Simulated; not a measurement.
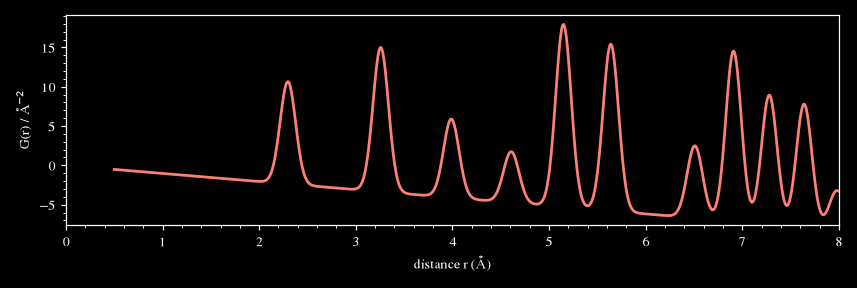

Simulated neutron pair distribution function, G(r) = R(r)/r − 4πρ₀r, summed over the atomic distances of the structure with each pair weighted by the product of the tabulated coherent neutron scattering lengths (natural isotope mix where the element has one); every distance is a Gaussian of σ = 0.08 Å. No termination ripples are included.

Candidate structures:

A. 
```cif
data_structure
_symmetry_space_group_name_H-M 'Pm-3m'
_symmetry_Int_Tables_number 221
_cell_length_a 2.3027
_cell_length_b 2.3027
_cell_length_c 2.3027
_cell_angle_alpha 90.000
_cell_angle_beta 90.000
_cell_angle_gamma 90.000
_cell_volume 12.21
loop_
_atom_site_label
_atom_site_type_symbol
_atom_site_symmetry_multiplicity
_atom_site_Wyckoff_symbol
_atom_site_fract_x
_atom_site_fract_y
_atom_site_fract_z
_atom_site_occupancy
Co1 Co 1 a 0.00000 0.00000 0.00000 1
```

B. 
```cif
data_structure
_symmetry_space_group_name_H-M 'P6_3/mmc'
_symmetry_Int_Tables_number 194
_cell_length_a 2.4274
_cell_length_b 2.4274
_cell_length_c 3.9230
_cell_angle_alpha 90.000
_cell_angle_beta 90.000
_cell_angle_gamma 120.000
_cell_volume 20.02
loop_
_atom_site_label
_atom_site_type_symbol
_atom_site_symmetry_multiplicity
_atom_site_Wyckoff_symbol
_atom_site_fract_x
_atom_site_fract_y
_atom_site_fract_z
_atom_site_occupancy
Co1 Co 2 c 0.33333 0.66667 0.25000 1
```

Origins: A, the end point of a relaxation with the program, DFT, RPBE, plane waves (420 eV) with PAW, scalar-relativistic; the starting structure was generated, so it need not be a known form of this composition; B, coordinates from a relaxation with DFT, LDA (PW92), plane waves (420 eV) with PAW, scalar-relativistic.

Q: From which structure was the curve computed?

A: Candidate A, Co, Pm-3m (first clear peaks at 2.30 Å (Co–Co) and 3.26 Å (Co–Co)). B would give first clear peaks at 2.42 Å (Co–Co) and 3.42 Å (Co–Co).

Of two timed runs behind this (inputs of 2 atoms), the shorter took 7.1 s of wall time and the longer 58 s, on 2 to 4 threads of Intel Xeon 6975P-C (Granite Rapids), where recorded. Of these: RPBE relaxation, 7.1 s on 2 threads. Some hosts were shared, so the times are rough. The program was a development build.
